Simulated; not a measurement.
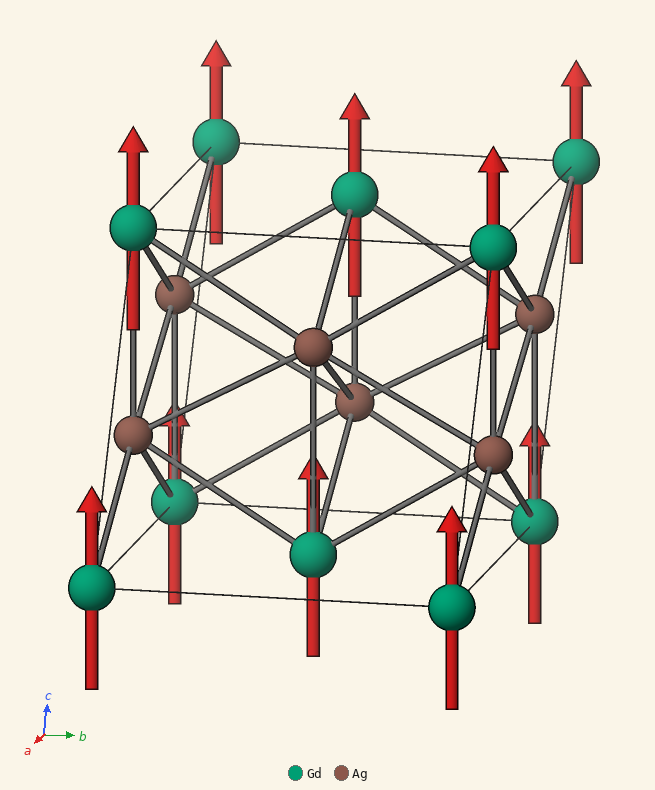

An orthographic ball-and-stick view of the structure, slightly off an axis. The cell (the run's own, in a reduced setting) is outlined; an atom on or near a face, edge or corner is repeated at each equivalent position. Arrows are the site magnetic moments above 0.25 μB; longer means larger, and red and blue are up and down (without spin-orbit coupling the axis itself is arbitrary).

This is one of several states within 2 meV/atom of each other for GdAg2. Electronic-structure method: DFT, PAW plane waves, PBE+U. Parameters: an energy cutoff of 420 eV, k-points about 0.34 Å⁻¹ apart, cold smearing of 0.012 eV, U = 5.02 eV and J = 0.90 eV on Gd f, collinear spins.

What is the magnetic arrangement?

Ferromagnetic (within this cell). Site moments: 2 Gd +7.1 μB. The net spin moment of the whole cell is 14.6 μB, including what lies between the atoms and on sites without an arrow.

The structure is a structure as deposited in the Crystallography Open Database, scaled to 99.4 % of the listed volume; no relaxation was done. It went into a calculation with the program.

The run behind this (6 atoms in its input) took 4.2 min on one thread (processor not recorded). The program was a development build.
